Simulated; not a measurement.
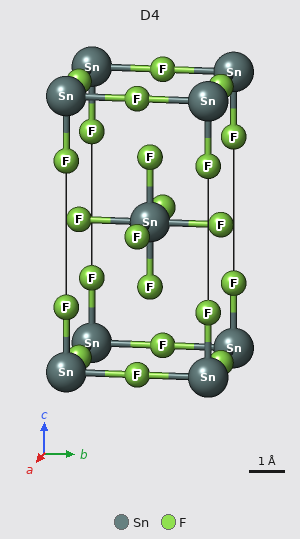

A crystal of SnF$_{4}$ (set up in I4/mmm), relaxed (cell and atoms) with several dispersion corrections. The picture shows the result with D4. The picture is a ball-and-stick view of the conventional cell (2 times the calculation's cell), seen slightly off an axis. Lengths and directions refer to the drawn axes.

Computed with an electronic-structure code: PBE, built-in PAW. Set-up: plane-wave cutoff 420 eV; k-point mesh 9 × 9 × 9; occupations fermi-dirac; smearing width 0.05 eV; no spin polarisation; cell and atoms relaxed; force threshold 0.01 eV/Å.

| dispersion correction | volume (Å³/atom) | a (Å) | c (Å) |
| --- | --- | --- | --- |
| none | ? | ? | ? |
| D4 | 13.850 | 4.136 | 8.097 |
| D3(BJ)-ATM | 14.008 | 4.140 | 8.172 |
| D3(BJ) | 13.954 | 4.139 | 8.147 |

One row is withheld. What does the calculation give there?

Answer. With none the volume is the largest of the series, above D3(BJ)-ATM (14.008). The calculation gives 15.159 Å³/atom (a = 4.161 Å, c = 8.757 Å). In order of volume: D4 < D3(BJ) < D3(BJ)-ATM < none; the spread is 9.5 %.

Whether another phase lies lower wasn't checked.

Timing: 4 timed runs behind this (inputs of 5 atoms) needed 36 to 81 s of wall time each, on 2 threads of Arm Neoverse V2. Of these: PBE+D3(BJ) cell relaxation, 36 s; PBE+D4 cell relaxation, 38 s; PBE cell relaxation, 81 s. The times give a sense of scale, and aren't a controlled comparison. The hosts were shared with other jobs. The program was a development build.
